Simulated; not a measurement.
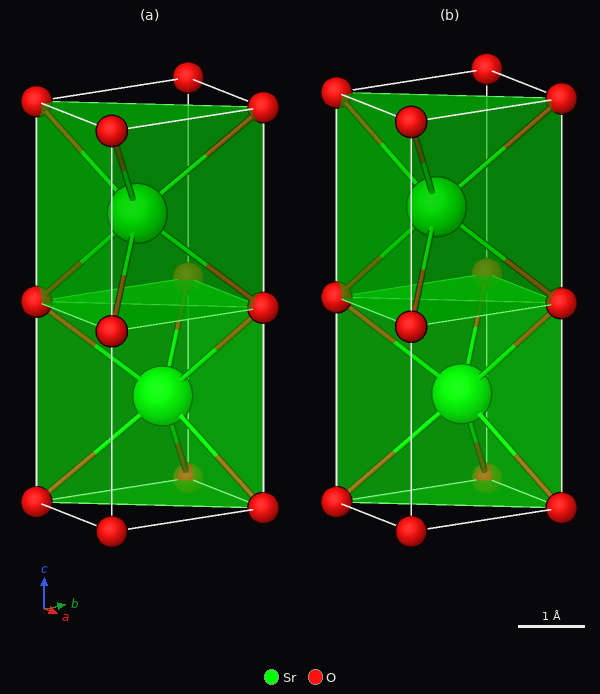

Left: a symmetric starting cell of SrO. Right: the same structure after one change, at the same scale. Style: polyhedral. Shown: the cell of the calculation, slightly off an axis.

The calculation used DFT PBE, scalar-relativistic, plane waves, PAW. Set-up: plane-wave cutoff 420 eV; k-point mesh 9 × 9 × 6; occupations gaussian; smearing width 0.02 eV; no spin polarisation.

**Which change leads from the left to the right?**

The cell is strained by +2.2 % along c and −0.8 % across it (volume +0.6 %), the atoms keeping their fractional coordinates. No relaxation follows. The starting cell wasn't computed here and needn't be at equilibrium, so the pressure needn't be due to the change alone.

**How do the computed properties respond?**

Near-neighbour distances before and after: O–Sr 2.574 → 2.582 Å. The space group stays P6_3/mmc (No. 194). The pressure is 0.7 GPa (not all of it need come from the change, since the unchanged cell can be under pressure at this level too). The principal stresses (compression positive) are −3.2 GPa along c and 2.6 GPa across it. All forces vanish by symmetry.

The PBE single point behind this (4 atoms in its input) took 8.1 s on one thread (processor not recorded). The command was `dft run input.yaml --threads 1 --pin off --max-ram 1331MiB --backend cpu --events-out ev --progress --plain --runs-dir out`. The program was a development build.
